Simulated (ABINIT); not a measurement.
Geometry relaxation of TiNi (part 3 of 3)

The same run, continued: TiNi (Pm-3m, 2 atoms in the cell); Kohn-Sham DFT of a periodic cell, LDA, PseudoDojo NC SR LDA v0.4.1 standard, spin-polarised (ABINIT 10.8.3); cutoff 1333.36 eV, 7×7×7 k-mesh, fermi-dirac of 0.05 eV, collinear spins. The structure derives from a Materials Project entry.

Geometry of the input (Å; fractional positions):
```
2.9881  0.0000  0.0000
0.0000  2.9881  0.0000
0.0000  0.0000  2.9881
Ni 0.0000  0.0000  0.0000
Ti 0.5000  0.5000  0.5000
```

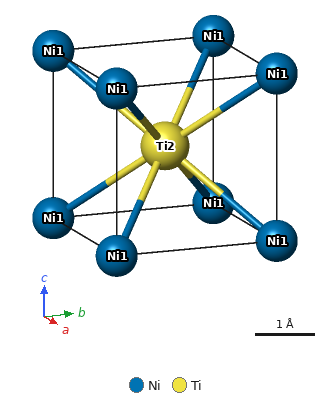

Fig. 1: The geometry at step 2 of the log (ball-and-stick view of the cell of the calculation, seen slightly off an axis; atoms are numbered from 1 in the order of the input).

### Log, continued
```
 ------------------------------------------------------------------------------------------------------------
  Sum:                12.991820    12.991820     25.983640    -0.000000
 Total magnetization (from the atomic spheres):               -0.000000
 Total magnetization (exact up - dn):                         -0.000000

---OUTPUT-----------------------------------------------------------------------

 Cartesian coordinates (xcart) [bohr]
  0.00000000000000E+00  0.00000000000000E+00  0.00000000000000E+00
  2.77477528205093E+00  2.77477528205093E+00  2.77477528205093E+00
 Reduced coordinates (xred)
  0.00000000000000E+00  0.00000000000000E+00  0.00000000000000E+00
  5.00000000000000E-01  5.00000000000000E-01  5.00000000000000E-01
 Cartesian forces (fcart) [Ha/bohr]; max,rms= 0.00000E+00 0.00000E+00 (free atoms)
 -0.00000000000000E+00 -0.00000000000000E+00 -0.00000000000000E+00
 -0.00000000000000E+00 -0.00000000000000E+00 -0.00000000000000E+00
 Gradient of E wrt nuclear positions in reduced coordinates (gred)
  0.00000000000000E+00  0.00000000000000E+00  0.00000000000000E+00
  0.00000000000000E+00  0.00000000000000E+00  0.00000000000000E+00
 Scale of Primitive Cell (acell) [bohr]
  5.54955056410186E+00  5.54955056410186E+00  5.54955056410186E+00
 Real space primitive translations (rprimd) [bohr]
  5.54955056410186E+00  0.00000000000000E+00  0.00000000000000E+00
  0.00000000000000E+00  5.54955056410186E+00  0.00000000000000E+00
  0.00000000000000E+00  0.00000000000000E+00  5.54955056410186E+00
 Unitary Cell Volume (ucvol) [Bohr^3]=  1.70912347115329E+02
 Angles (23,13,12)= [degrees]
  9.00000000000000E+01  9.00000000000000E+01  9.00000000000000E+01
 Lengths [Bohr]
  5.54955056410186E+00  5.54955056410186E+00  5.54955056410186E+00
 Stress tensor in cartesian coordinates (strten) [Ha/bohr^3]
  3.74977045941582E-07  0.00000000000000E+00  0.00000000000000E+00
  0.00000000000000E+00  3.74977045962399E-07  0.00000000000000E+00
  0.00000000000000E+00  0.00000000000000E+00  3.74977045941582E-07
 Total energy (etotal) [Ha]= -2.27041760872289E+02

 Difference of energy with previous step (new-old):
           Absolute (Ha)=-1.73577E-06
           Relative     =-7.64515E-09

--- Iteration: ( 5/50) Internal Cycle: (1/1)
--------------------------------------------------------------------------------

---SELF-CONSISTENT-FIELD CONVERGENCE--------------------------------------------

--- !BeginCycle
iteration_state: {dtset: 1, itime: 5, icycle: 1, }
solver: {iscf: 7, nstep: 80, nline: 4, wfoptalg: 0, }
tolerances: {tolvrs: 1.00E-12, }
...

     iter   Etot(hartree)      deltaE(h)  residm     vres2   difmagsph maxmagsph
 ETOT  1  -227.04175552525    -2.270E+02 8.240E-11 6.115E-02 0.000E+00 0.000E+00
 ETOT  2  -227.04155084721     2.047E-04 1.026E-08 2.512E+00 8.805E-08 8.802E-08
 ETOT  3  -227.04176077798    -2.099E-04 5.867E-07 6.247E-04 6.666E-08 4.274E-08
 ETOT  4  -227.04176086168    -8.370E-08 5.311E-09 1.278E-04 3.941E-08 0.000E+00
 ETOT  5  -227.04176087367    -1.199E-08 9.954E-10 7.896E-07 9.977E-09 1.719E-08
 ETOT  6  -227.04176087374    -7.051E-11 1.165E-10 9.620E-09 0.000E+00 0.000E+00
 ETOT  7  -227.04176087374     4.349E-12 4.989E-11 8.318E-10 0.000E+00 0.000E+00
 ETOT  8  -227.04176087373     1.199E-11 5.978E-12 3.722E-12 0.000E+00 0.000E+00
 ETOT  9  -227.04176087374    -1.384E-11 3.029E-12 2.911E-14 0.000E+00 0.000E+00

 At SCF step    9       vres2   =  2.91E-14 < tolvrs=  1.00E-12 =>converged.

 Cartesian components of stress tensor (hartree/bohr^3)
  sigma(1 1)=  8.97537683E-10  sigma(3 2)=  0.00000000E+00
  sigma(2 2)=  8.97537697E-10  sigma(3 1)=  0.00000000E+00
  sigma(3 3)=  8.97537752E-10  sigma(2 1)=  0.00000000E+00

--- !ResultsGS
iteration_state: {dtset: 1, itime: 5, icycle: 1, }
comment   : Summary of ground state results
lattice_vectors:
- [  5.5494443,   0.0000000,   0.0000000, ]
- [  0.0000000,   5.5494443,   0.0000000, ]
- [  0.0000000,   0.0000000,   5.5494443, ]
lattice_lengths: [   5.54944,    5.54944,    5.54944, ]
lattice_angles: [ 90.000,  90.000,  90.000, ] # degrees, (23, 13, 12)
lattice_volume:   1.7090253E+02
convergence: {deltae: -1.384E-11, res2:  2.911E-14, residm:  3.029E-12, diffor: null, }
etotal    :  -2.27041761E+02
entropy   :   0.00000000E+00
fermie    :   4.36689607E-01
cartesian_stress_tensor: # hartree/bohr^3
- [  8.97537683E-10,   0.00000000E+00,   0.00000000E+00, ]
- [  0.00000000E+00,   8.97537697E-10,   0.00000000E+00, ]
- [  0.00000000E+00,   0.00000000E+00,   8.97537752E-10, ]
pressure_GPa:  -2.6406E-05
xred      :
- [  0.0000E+00,   0.0000E+00,   0.0000E+00, Ni]
- [  5.0000E-01,   5.0000E-01,   5.0000E-01, Ti]
cartesian_forces: # hartree/bohr
- [ -0.00000000E+00,  -0.00000000E+00,  -0.00000000E+00, ]
- [ -0.00000000E+00,  -0.00000000E+00,  -0.00000000E+00, ]
force_length_stats: {min:   0.00000000E+00, max:   0.00000000E+00, mean:   0.00000000E+00, }
...

 Integrated electronic and magnetization densities in atomic spheres:
 ------------------------------------------------------------------------------------------------------------
 Radius=ratsph(iatom), smearing ratsm=  0.0000. Diff(up-dn)=approximate z local magnetic moment.
    Atom    Radius    up_density   dn_density  Total(up+dn)  Diff(up-dn)
    1 Ni   2.00000     8.221666     8.221666     16.443332    -0.000000
    2 Ti   2.00000     4.770102     4.770102      9.540204     0.000000
 ------------------------------------------------------------------------------------------------------------
  Sum:                12.991768    12.991768     25.983535    -0.000000
 Total magnetization (from the atomic spheres):               -0.000000
 Total magnetization (exact up - dn):                          0.000000

---OUTPUT-----------------------------------------------------------------------

 Cartesian coordinates (xcart) [bohr]
  0.00000000000000E+00  0.00000000000000E+00  0.00000000000000E+00
  2.77472213870228E+00  2.77472213870228E+00  2.77472213870228E+00
 Reduced coordinates (xred)
  0.00000000000000E+00  0.00000000000000E+00  0.00000000000000E+00
  5.00000000000000E-01  5.00000000000000E-01  5.00000000000000E-01
 Cartesian forces (fcart) [Ha/bohr]; max,rms= 0.00000E+00 0.00000E+00 (free atoms)
 -0.00000000000000E+00 -0.00000000000000E+00 -0.00000000000000E+00
 -0.00000000000000E+00 -0.00000000000000E+00 -0.00000000000000E+00
 Gradient of E wrt nuclear positions in reduced coordinates (gred)
  0.00000000000000E+00  0.00000000000000E+00  0.00000000000000E+00
  0.00000000000000E+00  0.00000000000000E+00  0.00000000000000E+00
 Scale of Primitive Cell (acell) [bohr]
  5.54944427740456E+00  5.54944427740456E+00  5.54944427740455E+00
 Real space primitive translations (rprimd) [bohr]
  5.54944427740456E+00  0.00000000000000E+00  0.00000000000000E+00
  0.00000000000000E+00  5.54944427740456E+00  0.00000000000000E+00
  0.00000000000000E+00  0.00000000000000E+00  5.54944427740455E+00
 Unitary Cell Volume (ucvol) [Bohr^3]=  1.70902527206070E+02
 Angles (23,13,12)= [degrees]
  9.00000000000000E+01  9.00000000000000E+01  9.00000000000000E+01
 Lengths [Bohr]
  5.54944427740456E+00  5.54944427740456E+00  5.54944427740455E+00
 Stress tensor in cartesian coordinates (strten) [Ha/bohr^3]
  8.97537683064442E-10  0.00000000000000E+00  0.00000000000000E+00
  0.00000000000000E+00  8.97537696942230E-10  0.00000000000000E+00
  0.00000000000000E+00  0.00000000000000E+00  8.97537752453381E-10
 Total energy (etotal) [Ha]= -2.27041760873740E+02

 Difference of energy with previous step (new-old):
           Absolute (Ha)=-1.45118E-09
           Relative     =-6.39171E-12

 At Broyd/MD step   5, gradients are converged :
  max grad (force/stress) = 8.9754E-08 < tolmxf= 2.0000E-05 ha/bohr (free atoms)

================================================================================

 ----iterations are completed or convergence reached----

 Mean square residual over all n,k,spin=   81.750E-16; max=  30.293E-13
 reduced coordinates (array xred) for    2 atoms
       0.000000000000      0.000000000000      0.000000000000
       0.500000000000      0.500000000000      0.500000000000
 rms dE/dt=  0.0000E+00; max dE/dt=  0.0000E+00; dE/dt below (all hartree)
    1       0.000000000000      0.000000000000      0.000000000000
    2       0.000000000000      0.000000000000      0.000000000000

 cartesian coordinates (angstrom) at end:
    1      0.00000000000000     0.00000000000000     0.00000000000000
    2      1.46831972139315     1.46831972139315     1.46831972139315

 cartesian forces (hartree/bohr) at end:
    1     -0.00000000000000    -0.00000000000000    -0.00000000000000
    2     -0.00000000000000    -0.00000000000000    -0.00000000000000
 frms,max,avg= 0.0000000E+00 0.0000000E+00   0.000E+00  0.000E+00  0.000E+00 h/b

 cartesian forces (eV/Angstrom) at end:
    1     -0.00000000000000    -0.00000000000000    -0.00000000000000
    2     -0.00000000000000    -0.00000000000000    -0.00000000000000
 frms,max,avg= 0.0000000E+00 0.0000000E+00   0.000E+00  0.000E+00  0.000E+00 e/A
 length scales=  5.549444277405  5.549444277405  5.549444277405 bohr
              =  2.936639442786  2.936639442786  2.936639442786 angstroms
 Fermi (or HOMO) energy (hartree) =   0.43669   Average Vxc (hartree)=  -0.49661
 Magnetization (Bohr magneton)=  1.06021858E-10
 Total spin up =  1.50000000E+01   Total spin down =  1.50000000E+01
 Eigenvalues (hartree) for nkpt=  20  k points, SPIN UP:
 kpt#   1, nband= 20, wtk=  0.00292, kpt=  0.0000  0.0000  0.0000 (reduced coord)
  -3.34457   -1.90416   -1.90416   -1.90416   -1.63902   -0.77181   -0.77181   -0.77181
   0.14122    0.28157    0.28157    0.35724    0.35724    0.35724    0.45336    0.45336
   0.53883    0.53883    0.53883    0.76752
      occupation numbers for kpt#   1
   1.00000    1.00000    1.00000    1.00000    1.00000    1.00000    1.00000    1.00000
   1.00000    1.00000    1.00000    1.00000    1.00000    1.00000    0.00011    0.00011
   0.00000    0.00000    0.00000    0.00000
 prteigrs : prtvol=0 or 1, do not print more k-points.

 Eigenvalues (hartree) for nkpt=  20  k points, SPIN DOWN:
 kpt#   1, nband= 20, wtk=  0.00292, kpt=  0.0000  0.0000  0.0000 (reduced coord)
  -3.34457   -1.90416   -1.90416   -1.90416   -1.63902   -0.77181   -0.77181   -0.77181
   0.14122    0.28157    0.28157    0.35724    0.35724    0.35724    0.45336    0.45336
   0.53883    0.53883    0.53883    0.76752
      occupation numbers for kpt#   1
   1.00000    1.00000    1.00000    1.00000    1.00000    1.00000    1.00000    1.00000
   1.00000    1.00000    1.00000    1.00000    1.00000    1.00000    0.00011    0.00011
   0.00000    0.00000    0.00000    0.00000
 prteigrs : prtvol=0 or 1, do not print more k-points.

--- !EnergyTerms
iteration_state     : {dtset: 1, itime: 5, icycle: 1, }
comment             : Components of total free energy in Hartree
kinetic             :  1.02157865439530E+02
hartree             :  6.28597144511577E+01
xc                  : -2.98334916259860E+01
Ewald energy        : -1.50852182286631E+02
psp_core            :  6.05967206403026E+00
local_psp           : -1.91165959597060E+02
non_local_psp       : -2.62667059193864E+01
internal            : -2.27041087474345E+02
'-kT*entropy'       : -6.73399395018880E-04
total_energy        : -2.27041760873740E+02
total_energy_eV     : -6.17812104910300E+03
band_energy         : -2.13368919695371E+01
...

 Cartesian components of stress tensor (hartree/bohr^3)
  sigma(1 1)=  8.97537683E-10  sigma(3 2)=  0.00000000E+00
  sigma(2 2)=  8.97537697E-10  sigma(3 1)=  0.00000000E+00
  sigma(3 3)=  8.97537752E-10  sigma(2 1)=  0.00000000E+00

-Cartesian components of stress tensor (GPa)         [Pressure= -2.6406E-05 GPa]
- sigma(1 1)=  2.64064703E-05  sigma(3 2)=  0.00000000E+00
- sigma(2 2)=  2.64064707E-05  sigma(3 1)=  0.00000000E+00
- sigma(3 3)=  2.64064724E-05  sigma(2 1)=  0.00000000E+00

== END DATASET(S) ==============================================================
================================================================================

 -outvars: echo values of variables after computation  --------
            acell      5.5494442774E+00  5.5494442774E+00  5.5494442774E+00 Bohr
           etotal     -2.2704176087E+02
            fcart     -0.0000000000E+00 -0.0000000000E+00 -0.0000000000E+00
                      -0.0000000000E+00 -0.0000000000E+00 -0.0000000000E+00
           strten      8.9753768306E-10  8.9753769694E-10  8.9753775245E-10
                       0.0000000000E+00  0.0000000000E+00  0.0000000000E+00
           xangst      0.0000000000E+00  0.0000000000E+00  0.0000000000E+00
                       1.4683197214E+00  1.4683197214E+00  1.4683197214E+00
             xred      0.0000000000E+00  0.0000000000E+00  0.0000000000E+00
                       5.0000000000E-01  5.0000000000E-01  5.0000000000E-01
 Calculation completed.
```

### Trajectory as extended XYZ (Å, eV, eV/Å), 5 frames, from step=0 to step=4
```
2
Lattice="2.9881 0.0000 0.0000 0.0000 2.9881 0.0000 0.0000 0.0000 2.9881" Properties=species:S:1:pos:R:3:forces:R:3 step=0 energy=-6178.08158
Ni    0.0000    0.0000    0.0000    0.0000   0.0000   0.0000
Ti    1.4940    1.4940    1.4940    0.0000   0.0000   0.0000
2
Lattice="2.9609 0.0000 0.0000 0.0000 2.9609 0.0000 0.0000 0.0000 2.9609" Properties=species:S:1:pos:R:3:forces:R:3 step=1 energy=-6178.11203
Ni    0.0000    0.0000    0.0000    0.0000   0.0000   0.0000
Ti    1.4804    1.4804    1.4804    0.0000   0.0000   0.0000
2
Lattice="2.9349 0.0000 0.0000 0.0000 2.9349 0.0000 0.0000 0.0000 2.9349" Properties=species:S:1:pos:R:3:forces:R:3 step=2 energy=-6178.12100
Ni    0.0000    0.0000    0.0000    0.0000   0.0000   0.0000
Ti    1.4675    1.4675    1.4675    0.0000   0.0000   0.0000
2
Lattice="2.9367 0.0000 0.0000 0.0000 2.9367 0.0000 0.0000 0.0000 2.9367" Properties=species:S:1:pos:R:3:forces:R:3 step=3 energy=-6178.12105
Ni    0.0000    0.0000    0.0000    0.0000   0.0000   0.0000
Ti    1.4683    1.4683    1.4683    0.0000   0.0000   0.0000
2
Lattice="2.9366 0.0000 0.0000 0.0000 2.9366 0.0000 0.0000 0.0000 2.9366" Properties=species:S:1:pos:R:3:forces:R:3 step=4 energy=-6178.12105
Ni    0.0000    0.0000    0.0000    0.0000   0.0000   0.0000
Ti    1.4683    1.4683    1.4683    0.0000   0.0000   0.0000
```

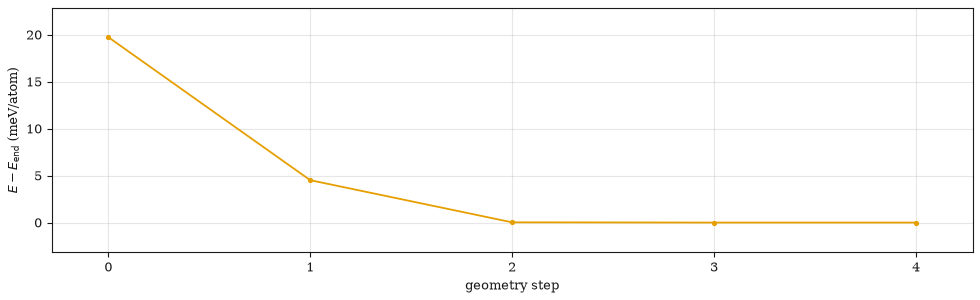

Fig. 2: Progress of the relaxation, step by step (steps are counted from 0).

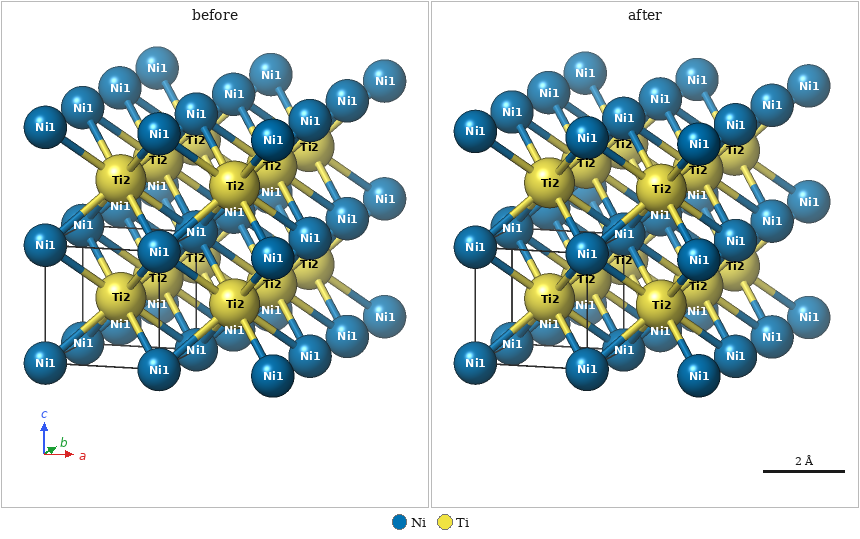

Fig. 3: Before (left) and after (right) the relaxation, at one scale (ball-and-stick view of the cell of the calculation, repeated 2 × 3 × 2, seen slightly off an axis). Over 4 geometry steps the energy falls by 19.7 meV per atom. All forces vanish by symmetry, so only the cell relaxes. No atom moves by more than 0.005 Å relative to the cell. The drawn cell changes as follows: a = b = c 2.988 → 2.937 Å (−1.7 %); the volume changes by −5.1 %. Among the contacts that change: Ni1–Ti2 2.588 → 2.543 Å. The space group stays Pm-3m (No. 221). (Atoms are counted from 1 in the order of the input.)

Launch command: `mpirun --bind-to none -np 4 abinit run.abi > log 2>&1`.
